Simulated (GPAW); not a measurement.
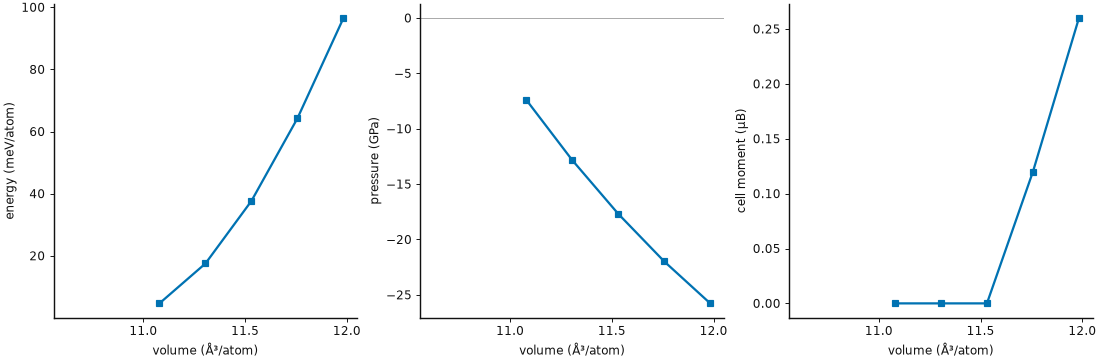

Plotted: energy, pressure and cell moment against volume for Co₃Mo, space group Pm-3m (No. 221).

Cell as given: a = 3.563 Å, b = 3.563 Å, c = 3.563 Å, α = 90.00°, β = 90.00°, γ = 90.00°; 4 atoms.

Calculation (GPAW 26.7.0): PAW DFT in plane waves, on a grid or in atomic orbitals, collinear spins; energies at scaled volumes of the given cell, shape and fractions fixed, counted from the fit's minimum, third-order Birch-Murnaghan fit. Level: LDA, collinear spin.

k mesh 6×6×6; occupations Fermi–Dirac; smearing width 0.05 eV; potentials GPAW PAW data sets (gpaw data 1.2.1); wave cutoff 600 eV; program settings basis pw.

The points at volume 10.63 Å³/atom and 10.85 Å³/atom are left out of the plot. What values does the calculation give there?

| volume (Å³/atom) | energy (meV/atom) | pressure (GPa) | cell moment (μB) |
| --- | --- | --- | --- |
| 10.63 | 4.50 | 5.63 | 0.00 |
| 10.85 | 0.04 | −1.26 | 0.00 |

Timing: the LDA equation of state behind this (4 atoms in its input) took 11 min of wall time on one thread of Arm Neoverse V1. The host was shared with other jobs, which can slow a run.
